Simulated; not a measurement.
La$_{2}$TiZnO$_{6}$: band-structure calculation (part 1 of 2)

The run: band-structure calculation of La$_{2}$TiZnO$_{6}$ (P2₁/c, 20 atoms in the cell). Method and program: DFT PBEsol, scalar-relativistic, plane waves, PAW, no spin polarisation.

The structure derives from an entry of the Crystallography Open Database. Figures and captions count atoms from 1; the log counts them from 0 in places.

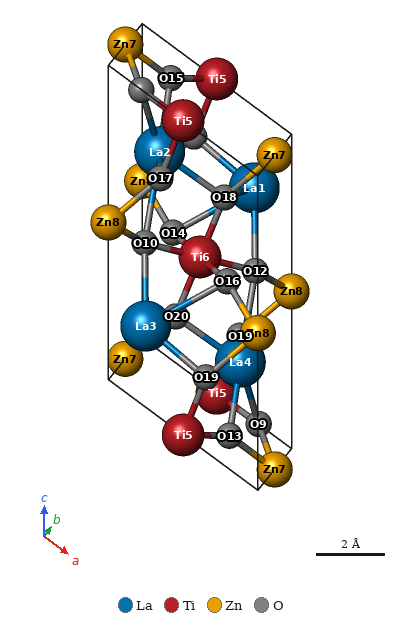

**Figure 1.** The structure as given in the input (ball-and-stick view of the cell of the calculation, set on other vectors, seen slightly off an axis; atoms are numbered from 1 in the order of the input). An atom can appear more than once, as a periodic image.

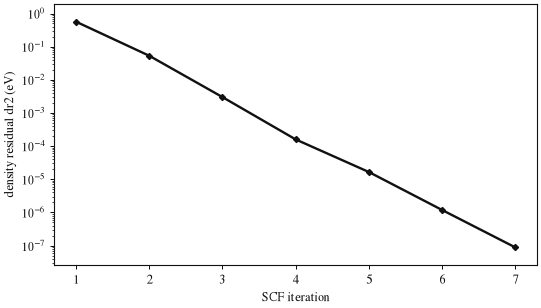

**Figure 2.** Convergence of the self-consistent field: density residual dr2 against the SCF iteration. The residual falls at every step.

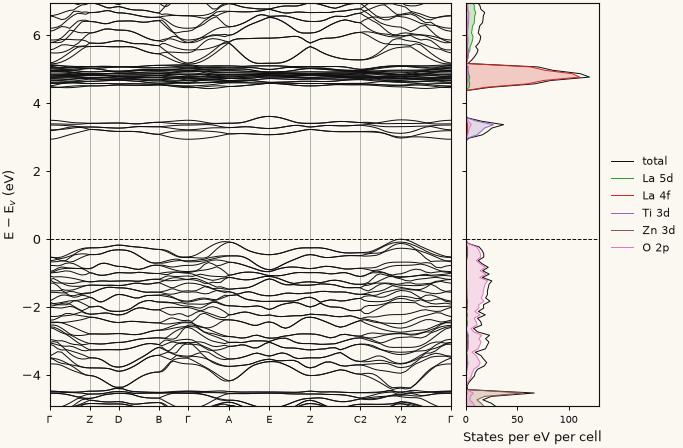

**Figure 3.** Band structure along Γ–Z–D–B–Γ–A–E–Z–C2–Y2–Γ and density of states (projected on Löwdin-orthogonalised atomic shells), with energies from the valence-band top. There is a gap of 2.94 eV on this path.

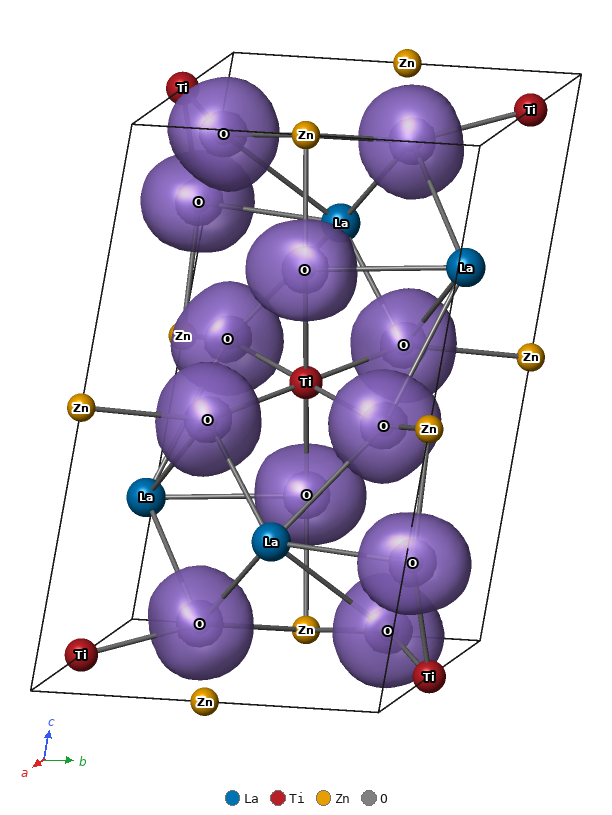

**Figure 4.** Isosurface of the electron localisation function at 0.7 (purple), seen slightly off an axis. Core shells and regions of very low density are left out. Sticks mark near contacts. The outline is the cell set on symmetry axes. Values along some short contacts: Ti–O (1.95 Å): the ELF is about 0.20 at the midpoint. Zn–O (2.08 Å): the ELF is about 0.20 at the midpoint. The fields are those of the smooth PAW valence density.

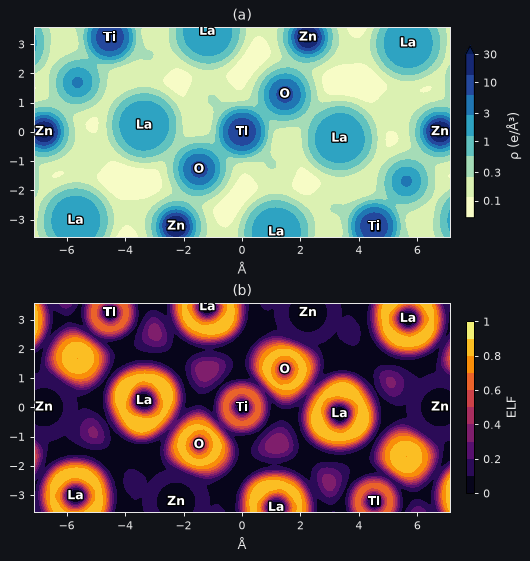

**Figure 5.** (a) valence electron density; (b) ELF on the (111) plane of the conventional cell. Atoms in the plane: La, Ti, Zn and O. Ti–O (1.95 Å): the density is about 0.73 e/Å³ at the midpoint; the ELF is about 0.20 at the midpoint. Zn–O (2.10 Å): the density is about 0.44 e/Å³ at the midpoint; the ELF is about 0.20 at the midpoint. Away from the nuclei the density in this plane falls to 0.05 e/Å³ at its lowest. The strong features right at La and Ti lie inside the PAW spheres (semicore, d or f shells) and say nothing about bonding.

These pictures come from the run below.

Input:
```yaml
crystal:
  lattice:
    - [5.5296224596, 0.0, 0.0005143797]
    - [0.0, 5.618829631, 0.0]
    - [-5.5242528532, 0.0, 7.8357297201]
  atoms:
    - { symbol: La, position: [0.258227897, 0.0433404942, 0.2490990757] }
    - { symbol: La, position: [0.741772103, 0.5433404942, 0.2509009243] }
    - { symbol: La, position: [0.741772103, 0.9566595058, 0.7509009243] }
    - { symbol: La, position: [0.258227897, 0.4566595058, 0.7490990757] }
    - { symbol: Ti, position: [0.5, 0.0, 0.0] }
    - { symbol: Ti, position: [0.5, 0.5, 0.5] }
    - { symbol: Zn, position: [0.0, 0.5, 0.0] }
    - { symbol: Zn, position: [0.0, 0.0, 0.5] }
    - { symbol: O, position: [0.7382989486, 0.1999172517, 0.9566574449] }
    - { symbol: O, position: [0.2617010514, 0.6999172517, 0.5433425551] }
    - { symbol: O, position: [0.2617010514, 0.8000827483, 0.0433425551] }
    - { symbol: O, position: [0.7382989486, 0.3000827483, 0.4566574449] }
    - { symbol: O, position: [0.6525614441, 0.7174737612, 0.9534999401] }
    - { symbol: O, position: [0.3474385559, 0.2174737612, 0.5465000599] }
    - { symbol: O, position: [0.3474385559, 0.2825262388, 0.0465000599] }
    - { symbol: O, position: [0.6525614441, 0.7825262388, 0.4534999401] }
    - { symbol: O, position: [0.8257541788, 0.9772738131, 0.2414082164] }
    - { symbol: O, position: [0.1742458212, 0.4772738131, 0.2585917836] }
    - { symbol: O, position: [0.1742458212, 0.0227261869, 0.7585917836] }
    - { symbol: O, position: [0.8257541788, 0.5227261869, 0.7414082164] }
basis:
  ecutwfc: 420
kpoints:
  mp_grid: { grid: [6, 4, 4] }
  band_path:
    path:
      - [0.0, 0.0, 0.0]
      - [0.0, 0.5, 0.0]
      - [0.0, 0.5, 0.5]
      - [0.0, 0.0, 0.5]
      - [0.0, 0.0, 0.0]
      - [-0.5, 0.0, 0.5]
      - [-0.5, 0.5, 0.5]
      - [0.0, 0.5, 0.0]
      - [-0.5, 0.5, 0.0]
      - [-0.5, 0.0, 0.0]
      - [0.0, 0.0, 0.0]
    npoints: 10
hamiltonian:
  xc: pbesol
scf:
  occupations: { method: gaussian, width: 0.02 }
  n_extra_bands: 50
output:
  forces: true
  stress: true
  eigenvalues: true
  populations: true
  dos: { projected: true, de: 0.02, nscf_kmesh: { grid: [9, 6, 6] } }
  bader: false
  write_density: true
  write_potential: true
  elf: true
  volumetric_format: npy
```

Command:
```bash
dft run input.yaml --threads 8 --pin off --max-ram 22528MiB --backend cpu --events-out ev --progress --plain --runs-dir out
```

The program's output:
```
La: projections on atomic orbitals take those of the free atom [Kr 4d10] 4f0 5s2 5p6 5d1 6s2, of charge +0.00 (hamiltonian.pseudopotentials.projection_atoms); the dataset's partial waves leave at most 1.9e-5 of an orbital's norm unspanned inside its sphere
scf.n_extra_bands = 50 over 82 filled bands (N_el = 164.0): the run solves 132 bands
Engine: dft, x86_64-unknown-linux-gnu
Pseudopotentials: kind: paw
Pseudopotential: La, paw, valence charge 11, recommended cutoff 420 eV (normal), La.paw
Pseudopotential: Ti, paw, valence charge 12, recommended cutoff 420 eV (normal), Ti.paw
Pseudopotential: Zn, paw, valence charge 12, recommended cutoff 420 eV (normal), Zn.paw
Pseudopotential: O, paw, valence charge 6, recommended cutoff 420 eV (normal), O.paw
Functional definition: PBEsol
  exchange = pbesol_x
  correlation = pbesol_c
Crystal: 20 atoms, lattice volume = 243.472 Å³
Basis set: ecut = 420 eV, 4771 PW (Γ), exchange–correlation on 80×80×144 points (8 copies of the dense FFT grid, shifted against one another)
Bands: 132, of which v1, the nominal top of the filled ones, is band 82 counted from 1 (81 counted from 0)
Symmetry: 4 space group operations
Space group: P21/c (ITA 14), of the structure as read, at distance tolerance 6.2e-5 Å
k-points: 42 of 96
Non-local potential: La, projectors of the file, l = 0: 3, l = 1: 2, l = 2: 2, l = 3: 3
Non-local potential: Ti, projectors of the file, l = 0: 3, l = 1: 2, l = 2: 3, l = 3: 1
Non-local potential: Zn, projectors of the file, l = 0: 2, l = 1: 2, l = 2: 3, l = 3: 1
Non-local potential: O, projectors of the file, l = 0: 2, l = 1: 2, l = 2: 1
PAW form: soft (Blöchl's): semilocal exchange-correlation on the pseudo side does not see the compensation charge
PAW frozen core: La, regenerated for the run's functional, and the local potential with it (the file was generated under x = pbe(κ = 0.804, μ = 0.2195149727645171), c = pbe(β = 0.06672455060314922))
PAW frozen core: Ti, regenerated for the run's functional, and the local potential with it (the file was generated under x = pbe(κ = 0.804, μ = 0.2195149727645171), c = pbe(β = 0.06672455060314922))
PAW frozen core: Zn, regenerated for the run's functional, and the local potential with it (the file was generated under x = pbe(κ = 0.804, μ = 0.2195149727645171), c = pbe(β = 0.06672455060314922))
PAW frozen core: O, regenerated for the run's functional, and the local potential with it (the file was generated under x = pbe(κ = 0.804, μ = 0.2195149727645171), c = pbe(β = 0.06672455060314922))
PAW one-centre angular grid: La, 590 points (default); XC on 64 Gauss nodes
PAW one-centre angular grid: Ti, 590 points (default); XC on 64 Gauss nodes
PAW one-centre angular grid: Zn, 590 points (default); XC on 64 Gauss nodes
PAW one-centre angular grid: O, 110 points (default); XC on 64 Gauss nodes
Initial density: superposition of atomic densities (neutral atoms: chi_scale 0, normalization atom), corrected by the library's trained network
Initial wavefunctions: pseudopotential atomic-orbital guess
Functional: x = pbesol(κ = 0.804, μ = 0.12345679012345678), c = pbesol(β = 0.046)
SCF iter   1: F=—  HF=-42915.456151 eV  |F-HF|=—  |Δ(HF+E_count)|=         —  Δρ=1.66e-2  dr2=5.67e-1  ethr=1.77e-3  ⟨swp⟩=5.0  Hψ=20430  notcnv=0  defer=641
preconditioner: auto → Resta (q_TF=auto, 2.554 Å⁻¹)  ε∞=6.4  [insulator: Δε(μ)=2.797 eV  Ē_g=12.094 eV  σ=0.020 eV  W_gap=1.00  n_scr=66 (ndim 8)  ℏωp=28.2 eV  f_vac=0.000  D(μ)=0.00/eV (n_scr^D=0)  ε∞_Penn≈6.4]
SCF iter   2: F=—  HF=-42915.333875 eV  |F-HF|=—  |Δ(HF+E_count)|=   1.22e-1  Δρ=4.60e-3  dr2=5.32e-2  ethr=3.45e-4  ⟨swp⟩=2.9  Hψ=9175  notcnv=0  defer=1848
SCF iter   3: F=—  HF=-42915.325577 eV  |F-HF|=—  |Δ(HF+E_count)|=   8.30e-3  Δρ=1.28e-3  dr2=3.01e-3  ethr=3.24e-5  ⟨swp⟩=2.0  Hψ=5889  notcnv=0  defer=1848
SCF iter   4: F=—  HF=-42915.325678 eV  |F-HF|=—  |Δ(HF+E_count)|=   1.01e-4  Δρ=3.45e-4  dr2=1.59e-4  ethr=1.83e-6  ⟨swp⟩=2.0  Hψ=7385  notcnv=0  defer=1848
SCF iter   5: F=—  HF=-42915.325575 eV  |F-HF|=—  |Δ(HF+E_count)|=   1.03e-4  Δρ=9.66e-5  dr2=1.65e-5  ethr=9.68e-8  ⟨swp⟩=2.0  Hψ=5877  notcnv=0  defer=1848
SCF iter   6: F=—  HF=-42915.325450 eV  |F-HF|=—  |Δ(HF+E_count)|=   1.25e-4  Δρ=2.17e-5  dr2=1.18e-6  ethr=1.01e-8  ⟨swp⟩=2.0  Hψ=5647  notcnv=0  defer=1848
SCF iter   7: F=-42915.325451 eV  HF=-42915.325451 eV  |F-HF|=1.44e-8  |Δ(HF+E_count)|=   6.58e-7  Δρ=4.87e-6  dr2=8.76e-8  ethr=6.10e-11  ⟨swp⟩=13.4  Hψ=39668  notcnv=0
SCF 1 converged in 7 iterations: F = -42915.325451 eV  dr2 = 8.76e-8
  greatest PAW one-centre occupation: 0.999 electrons in one spin orbital (limit 2), on the Ti atom at site 5 (counted from 0), in its partial waves of l = 0
NSCF: frozen V_eff on 101 k-points
NSCF: frozen V_eff on 112 k-points
SCF converged after 7 iterations
Free energy (F): -42915.325451 eV
Harris-Foulkes:  -42915.325451 eV  (|F-HF|=1.44e-8)
Internal energy: -42915.325451 eV  (E = F + TS)
E sigma→0 (E₀):  -42915.325451 eV
Fermi energy:    12.479735 eV
--- Per-component energies (eV) ---
  E_band       = -32.408147
  E_kinetic    = 3685.187576
  E_local      = -9692.391917  (includes V_loc(G=0)·N_el)
  E_nonlocal   = 2222.905723
  E_hartree    = 3830.403168
  E_xc         = -1902.520058
  E_vxc        = -2072.837001  (∫ρ·V_xc dr)
  E_paw        = -28778.382989  (= ΣΔE_a)
  E_vpaw       = -1836.116476  (= ΣTr[D̂ρ^β])
  E_aug_tail   = 0.028771  (compensation charges beyond the density's cutoff)
  E_ewald      = -12283.530697
  E_core_change = 2.974971  (= ΣΔE_core)
  E_smearing   = -0.000000  (= −TS)
  E_closure    = 0.000000  (closes the sum)
  Σ components = -42915.325451   (vs F -42915.325451, Δ=0.00e0)
```

The PBEsol single point behind this (20 atoms in its input) needed 52 s of wall time on 8 threads of Intel Xeon Platinum 8259CL (Skylake/Cascade Lake), with a peak memory of 3.1 GiB. The host was shared, so the time is rough. The program was a development build.
